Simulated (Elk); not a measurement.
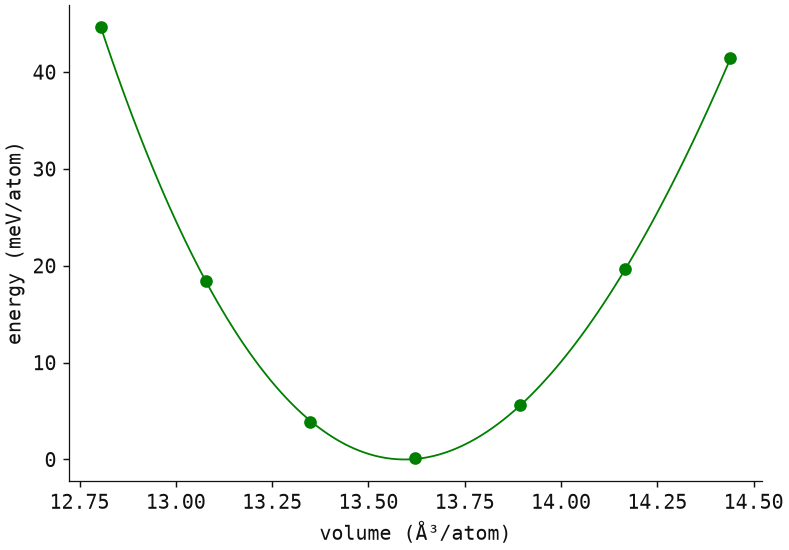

The figure shows the energy against volume for Ta₂N, space group P-3m1 (No. 164).

Cell as given: a = 3.113 Å, b = 3.113 Å, c = 4.870 Å, α = 90.00°, β = 90.00°, γ = 120.00°; 3 atoms.

How it was computed, with Elk 11.2.3 (patched build): all-electron LAPW DFT, no spin polarisation; energies at scaled volumes of the given cell, shape and fractions fixed, counted from the fit's minimum, third-order Birch-Murnaghan fit. Level: PBE.

k mesh 10×10×6; occupations Fermi–Dirac; smearing width 0.05 eV; potentials APW+lo; program settings rgkmax 8.

The numbers behind the figure:

```json
{"volume (Å³/atom)": "12.80", "energy (meV/atom)": "44.66"}
{"volume (Å³/atom)": "13.08", "energy (meV/atom)": "18.48"}
{"volume (Å³/atom)": "13.35", "energy (meV/atom)": "3.88"}
{"volume (Å³/atom)": "13.62", "energy (meV/atom)": "0.11"}
{"volume (Å³/atom)": "13.89", "energy (meV/atom)": "5.64"}
{"volume (Å³/atom)": "14.17", "energy (meV/atom)": "19.64"}
{"volume (Å³/atom)": "14.44", "energy (meV/atom)": "41.42"}
```

Limits of the calculation: basis light for moduli; the atomic fractions, and in a volume scan the shape, are frozen while scaling, which makes layered, chain and framework solids too stiff.

Timing: the PBE single point behind this (3 atoms in its input) needed 9.9 min of wall time on 4 threads of Arm Neoverse N1. The command was `OMP_NUM_THREADS=4 elk`. The host was shared with other jobs, which can slow a run.
